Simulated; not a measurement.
Run report: C$_{32}$O, single-point calculation (part 2 of 2)

The same run, continued: C$_{32}$O (defect cell, 33 atoms in the cell); DFT, r2SCAN, dispersion d3bj, plane waves, PAW, no spin polarisation; cutoff 500 eV, 4×4×4 k-mesh, Gaussian smearing of 0.1 eV. The structure derives from a Materials Project entry.

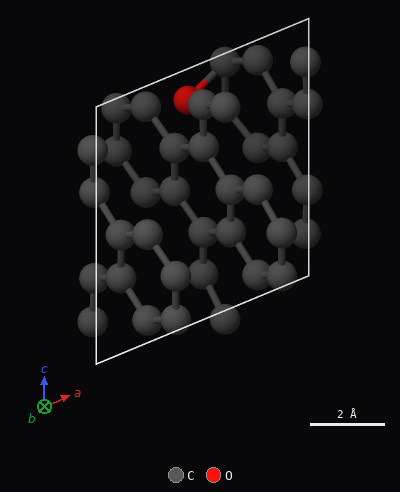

*The structure (ball-and-stick view of the cell of the calculation, along the b axis). An atom can appear more than once, as a periodic image.*

What the program printed, continued
```
SCF iter   1: F=—  HF=-8631.759986 eV  |F-HF|=—  |Δ(HF+E_count)|=         —  Δρ=1.23e-1  dr2=3.78e1  dr2_τ=9.24e0  ethr=3.10e-3  ⟨swp⟩=7.1  Hψ=17352  notcnv=0  defer=544
preconditioner: auto → Resta (q_TF=auto, 2.385 Å⁻¹)  ε∞=3.1  [insulator: Δε(μ)=0.146 eV  Ē_g=17.155 eV  σ=0.100 eV  W_gap=0.68  n_scr=70 (ndim 8)  ℏωp=24.8 eV  f_vac=0.000  D(μ)=1.28/eV (n_scr^D=0)  ε∞_Penn≈3.1]
SCF iter   2: F=—  HF=-8622.799428 eV  |F-HF|=—  |Δ(HF+E_count)|=    8.96e0  Δρ=6.35e-2  dr2=1.05e1  dr2_τ=2.20e-1  ethr=3.10e-3  ⟨swp⟩=3.0  Hψ=7068  notcnv=0  defer=912
SCF iter   3: F=—  HF=-8620.108394 eV  |F-HF|=—  |Δ(HF+E_count)|=    2.69e0  Δρ=1.52e-2  dr2=5.95e-1  dr2_τ=9.59e-2  ethr=3.10e-3  ⟨swp⟩=3.1  Hψ=5635  notcnv=0  defer=120
automatic band count: iteration 3 solves 78 bands in place of 100: the levels show a gap, and the empty bands left out lie too high to hold charge; the band table lists the bands solved (type scf.n_extra_bands for more)
SCF iter   4: F=—  HF=-8619.995770 eV  |F-HF|=—  |Δ(HF+E_count)|=   1.13e-1  Δρ=4.58e-3  dr2=4.78e-2  dr2_τ=5.17e-3  ethr=4.44e-4  ⟨swp⟩=4.9  Hψ=9954  notcnv=0  defer=775
automatic band count: iteration 4 solves 100 bands in place of 78: the levels no longer show a gap clear of their residuals, so the SCF keeps every band
SCF iter   5: F=—  HF=-8620.014814 eV  |F-HF|=—  |Δ(HF+E_count)|=   1.90e-2  Δρ=1.13e-3  dr2=4.33e-3  dr2_τ=3.85e-4  ethr=3.57e-5  ⟨swp⟩=2.6  Hψ=5986  notcnv=0  defer=833
SCF iter   6: F=—  HF=-8620.016115 eV  |F-HF|=—  |Δ(HF+E_count)|=   1.30e-3  Δρ=2.53e-4  dr2=2.39e-4  dr2_τ=2.41e-5  ethr=3.23e-6  ⟨swp⟩=2.0  Hψ=4310  notcnv=0  defer=833
SCF iter   7: F=—  HF=-8620.016233 eV  |F-HF|=—  |Δ(HF+E_count)|=   1.18e-4  Δρ=7.79e-5  dr2=1.71e-5  dr2_τ=2.42e-6  ethr=1.79e-7  ⟨swp⟩=2.0  Hψ=5054  notcnv=0  defer=833
SCF iter   8: F=—  HF=-8620.016473 eV  |F-HF|=—  |Δ(HF+E_count)|=   2.40e-4  Δρ=2.27e-5  dr2=1.47e-6  dr2_τ=2.64e-7  ethr=1.28e-8  ⟨swp⟩=2.0  Hψ=5090  notcnv=0  defer=833
SCF iter   9: F=-8620.016473 eV  HF=-8620.016473 eV  |F-HF|=3.23e-8  |Δ(HF+E_count)|=   1.40e-7  Δρ=4.42e-6  dr2=5.91e-8  dr2_τ=7.09e-9  ethr=7.46e-11  ⟨swp⟩=17.3  Hψ=27128  notcnv=0
SCF 1 converged in 9 iterations: F = -8620.016473 eV  dr2 = 5.91e-8
  greatest PAW one-centre occupation: 0.887 electrons in one spin orbital (limit 2), on the O atom at site 32 (counted from 0), in its partial waves of l = 0
SCF converged after 9 iterations
Free energy (F): -8620.016473 eV
Harris-Foulkes:  -8620.016473 eV  (|F-HF|=3.23e-8)
Internal energy: -8620.008241 eV  (E = F + TS)
E sigma→0 (E₀):  -8620.012357 eV
Entropy (-TS):   -0.008232 eV (-0.249 meV/atom)
Fermi energy:    6.436387 eV
--- Per-component energies (eV) ---
  E_band       = -436.715023
  E_kinetic    = 3081.035497
  E_local      = -5757.384019  (includes V_loc(G=0)·N_el)
  E_nonlocal   = 907.960900
  E_hartree    = 1828.048664
  E_xc         = -1582.784074
  E_vxc        = -2196.776685  (∫ρ·V_xc dr)
  E_paw        = -3386.892706  (= ΣΔE_a)
  E_vpaw       = -251.552854  (= ΣTr[D̂ρ^β])
  E_aug_tail   = 0.001161  (compensation charges beyond the density's cutoff)
  E_vtau       = 123.905916  (kinetic-family band-sum trace: ∫τ·v_τ [+ j·A + Jᵃ·Aᵃ] dr)
  E_ewald      = -3706.826187
  E_disp       = -2.342777  (pairwise vdW)
  E_core_change = -0.824700  (= ΣΔE_core)
  E_smearing   = -0.008232  (= −TS)
  E_closure    = -0.000000  (closes the sum)
  Σ components = -8620.016473   (vs F -8620.016473, Δ=0.00e0)
--- Forces (eV/Å), atoms counted from 1 ---
  atom   1  C     -0.00155089    -0.00194854     0.00435376
  atom   2  C     -0.06653678     0.00257336    -0.01696019
  atom   3  C      0.01024760     0.00385786     0.02863790
  atom   4  C     -0.02568845    -0.07665765    -0.05364600
  atom   5  C      0.00163672    -0.01779649     0.00464305
  atom   6  C      0.05139291     0.01277070    -0.01537941
  atom   7  C     -0.00298854    -0.00193751     0.00109481
  atom   8  C     -0.06545991    -0.03835008    -0.00849719
  atom   9  C      0.03622419     0.03726169    -0.01517538
  atom  10  C     -0.01520099     0.00965591     0.00464087
  atom  11  C     -0.01254754    -0.00798688     0.01884587
  atom  12  C     -0.10424123    -0.06088219    -0.07377285
  atom  13  C      0.00834785     0.00673140     0.02877267
  atom  14  C     -0.07976754     0.01650597    -0.05357088
  atom  15  C     -0.00059928    -0.00083552     0.00455004
  atom  16  C     -0.03091240    -0.05728299    -0.01681710
  atom  17  C      0.00234341     0.00181708     0.00072312
  atom  18  C      0.06594211     0.03660755    -0.00889909
  atom  19  C     -0.00089830     0.01788925     0.00443386
  atom  20  C     -0.05118510    -0.01177528    -0.01504014
  atom  21  C     -0.01023131    -0.00367256     0.02899975
  atom  22  C      0.02536866     0.07638239    -0.05371421
  atom  23  C      0.00234301    -0.00025897     0.00473206
  atom  24  C      0.06633884    -0.00199966    -0.01684960
  atom  25  C      0.00223491     0.00243305     0.00475029
  atom  26  C      0.03172337     0.05846273    -0.01681981
  atom  27  C     -0.00907286    -0.00694064     0.02882212
  atom  28  C      0.07834051    -0.01583463    -0.05374516
  atom  29  C      0.01181614     0.00691642     0.01815833
  atom  30  C      0.10716043     0.06183547    -0.07247599
  atom  31  C     -0.03701978    -0.03899993    -0.01530726
  atom  32  C      0.01472204    -0.01008342     0.00437017
  atom  33  O     -0.00160074    -0.00026712     0.31699640
  max |Σ_I F_I| component: 1.81e-3 eV/Å
--- Band table (eV; the first three rows and the last of 36) ---
  k-point 0: bands = ["-18.1916", "-14.1093", "-12.9905", "-12.8100", "-12.6377", "-12.3235", "-11.6891", "-11.6483", "-11.5852", "-10.8517", "-9.8099", "-9.4383", "-8.8729", "-8.7195", "-8.3775", "-7.7451", "-7.6922", "-7.4693", "-7.4208", "-7.3368", "-6.6783", "-6.5427", "-4.9041", "-4.7669", "-3.8565", "-3.6779", "-3.3245", "-3.3146", "-3.2069", "-3.2050", "-3.0620", "-3.0169", "-1.7682", "-1.7266", "-1.0213", "-0.9865", "-0.9145", "-0.7125", "-0.6032", "-0.6025", "-0.5637", "-0.5467", "-0.3302", "-0.3187", "-0.2880", "-0.0844", "-0.0175", "0.3454", "0.6022", "0.7807", "0.9759", "1.0780", "1.1526", "1.7057", "2.2465", "2.3582", "2.6550", "3.0782", "3.3136", "3.4357", "3.5473", "3.5767", "3.9589", "4.3394", "4.6848", "4.9886", "6.0061", "6.5089", "7.0883", "8.0867", "8.2826", "8.5190", "10.0810", "10.4006", "10.8489", "11.2446", "12.5651", "12.6511", "12.7662", "13.4811", "13.8200", "13.8275", "13.9476", "13.9925", "14.0099", "14.4033", "14.4632", "14.7048", "14.8378", "14.8695", "15.0709", "15.0895", "15.2437", "15.3277", "15.6749", "15.8791", "16.0243", "16.1759", "16.1968", "16.2151"]
  k-point 1: bands = ["-18.1906", "-13.9781", "-13.3157", "-13.0587", "-12.6229", "-12.1173", "-11.6905", "-11.4398", "-11.0899", "-10.5403", "-10.0650", "-9.7681", "-9.4486", "-8.9500", "-8.6517", "-8.2943", "-7.8602", "-7.2261", "-6.4367", "-6.3100", "-6.0861", "-6.0166", "-5.9920", "-5.1037", "-4.3614", "-4.0781", "-3.7074", "-3.4846", "-3.2605", "-3.1230", "-2.5063", "-1.9838", "-1.8792", "-1.7535", "-1.5279", "-1.4003", "-1.2132", "-1.1031", "-0.8213", "-0.6817", "-0.5686", "-0.3507", "-0.2531", "0.0206", "0.1209", "0.3000", "0.3443", "0.3701", "0.6388", "0.7674", "0.9370", "1.4079", "1.5888", "1.6848", "2.0804", "2.3800", "2.7462", "2.7725", "2.9632", "3.1249", "3.4890", "3.7164", "3.7989", "4.0370", "4.5121", "4.9947", "5.3302", "7.1746", "7.8815", "8.2474", "8.8538", "8.9899", "9.3051", "10.5203", "11.0448", "11.2798", "11.4634", "11.9848", "12.5963", "12.7158", "13.2566", "14.0019", "14.0438", "14.3248", "14.6033", "14.6337", "14.7268", "14.9662", "15.0279", "15.1607", "15.2652", "15.4184", "15.4401", "15.5507", "15.7426", "15.8270", "15.9016", "15.9398", "16.1921", "16.3678"]
  k-point 2: bands = ["-18.1895", "-13.6362", "-13.5331", "-13.4526", "-12.9018", "-11.3584", "-11.2832", "-11.1868", "-10.8877", "-10.6950", "-10.5254", "-10.4520", "-9.8103", "-8.6053", "-8.5493", "-8.4472", "-7.8612", "-6.8097", "-6.6732", "-6.6711", "-6.5157", "-5.0136", "-4.7529", "-4.7233", "-4.6701", "-4.1745", "-4.0399", "-3.9978", "-3.9726", "-2.7964", "-2.6792", "-2.6471", "-2.5748", "-1.6174", "-1.3402", "-1.1099", "-1.0674", "-0.9881", "-0.9773", "-0.7435", "-0.5250", "-0.0550", "-0.0493", "0.0023", "0.0369", "0.2168", "0.6813", "0.7867", "0.8867", "1.1289", "1.3870", "1.4813", "1.6868", "1.9267", "1.9498", "1.9755", "2.3220", "2.4525", "2.5472", "2.7435", "3.2883", "3.6404", "3.7829", "4.1395", "4.5057", "4.8225", "5.3836", "7.4808", "8.2426", "8.3499", "9.0986", "9.2949", "10.1267", "10.4033", "10.9256", "10.9627", "11.3221", "11.6130", "11.9376", "11.9881", "12.3320", "14.2295", "14.2722", "14.4272", "14.5979", "14.9083", "15.0395", "15.1755", "15.2868", "15.4635", "15.5291", "15.6308", "15.6345", "15.8012", "15.8888", "15.9211", "16.2256", "16.2591", "16.5212", "16.5436"]
  k-point 35: bands = ["-18.1894", "-13.9276", "-13.6180", "-12.4792", "-12.4007", "-12.3701", "-11.9643", "-11.6652", "-11.1638", "-10.2488", "-10.1648", "-10.1366", "-9.4759", "-8.5803", "-8.4981", "-7.5800", "-7.3726", "-7.2530", "-6.9231", "-6.5661", "-6.4844", "-5.7166", "-5.6825", "-5.6818", "-5.5429", "-4.4734", "-4.4255", "-2.7606", "-2.5585", "-2.3316", "-2.0192", "-1.7429", "-1.5346", "-1.5006", "-1.3980", "-1.3020", "-1.1407", "-1.0545", "-0.8224", "-0.5659", "-0.5590", "-0.4648", "-0.3824", "-0.2129", "-0.0820", "0.0826", "0.2229", "0.2365", "0.4219", "0.5973", "1.0367", "1.2943", "1.4475", "1.6636", "2.1095", "2.1488", "2.2644", "2.6181", "2.7782", "3.0373", "3.2668", "3.2981", "3.8634", "4.3765", "5.1830", "5.2403", "5.9431", "7.2222", "7.3878", "7.8724", "8.2910", "9.4139", "9.6803", "10.0421", "10.4287", "11.9086", "12.3879", "12.5762", "13.2799", "13.4890", "13.7390", "13.7957", "13.9851", "14.3302", "14.7315", "14.8064", "14.8286", "14.9595", "15.1538", "15.1890", "15.2490", "15.2985", "15.3843", "15.5003", "15.6522", "15.9446", "15.9664", "16.2000", "16.2472", "16.3217"]
```

Results in brief

```json
{"quantity": "outcome", "value": "converged"}
{"quantity": "electrons treated", "value": "134"}
{"quantity": "free energy", "value": "−8620.0165 eV"}
{"quantity": "Fermi energy", "value": "6.436 eV"}
{"quantity": "gap on the k-point mesh", "value": "none (metallic)"}
{"quantity": "largest force (length of the vector)", "value": "0.317 eV/Å"}
{"quantity": "hardware", "value": "4 threads of Intel Xeon @ 2.50GHz (Skylake/Cascade Lake), 189 GiB of memory available, shared host"}
{"quantity": "wall time", "value": "95 s (CPU time 6 min)"}
{"quantity": "peak memory", "value": "1.7 GiB"}
```

Settings noted for this run: scf.initial_density.chi_scale set to 0.0; hamiltonian.xc set to r2scan (from pbe); basis.ecutwfc removed. Notes on the run: the dispersion correction has no parameters fitted for this combination and takes those fitted for r2SCAN with other terms.
